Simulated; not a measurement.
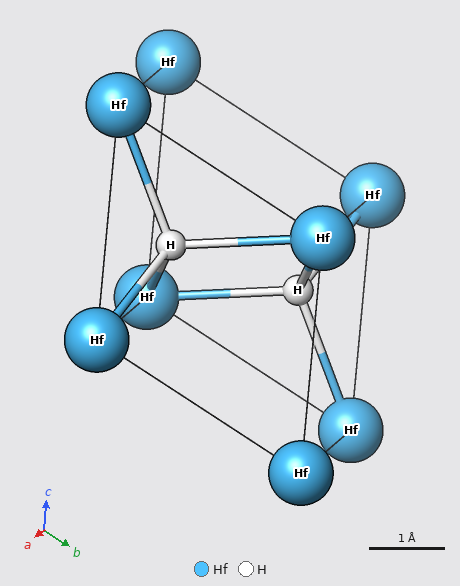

View slightly off an axis, drawn as a ball-and-stick model. The wireframe shows the simulation cell.

```xyz
3
Lattice="-1.7325 1.7325 2.1536 1.7325 -1.7325 2.1536 1.7325 1.7325 -2.1536" Properties=species:S:1:pos:R:3 pbc="T T T"
Hf   -1.7325    1.7325    2.1536
H     0.0000    1.7325    1.0768
H     1.7325    0.0000    1.0768
```

Level of theory and settings: DFT r2SCAN, scalar-relativistic, plane waves, PAW, a cutoff energy of 500 eV, a 16×16×16 sampling of the Brillouin zone, Gaussian smearing of 0.1 eV, no spin polarisation.

Question: How are the electrons shared out in a Bader analysis?

Answer: Hf +1.60 e; H -0.80 e.

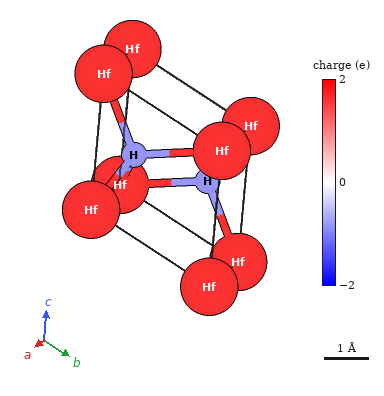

The atoms coloured by those charges.

The initial geometry was a structure as deposited in the Crystallography Open Database. Earlier steps of the study may have refined or changed the cell and positions. It was run through an electronic-structure code as a DFT input.

Time and hardware: a run of the r2SCAN single point behind this (3 atoms in its input) took 48 s of wall time on one thread of Intel Xeon Platinum 8488C (Sapphire Rapids). The host was shared, so the time is rough. The program was a development build.
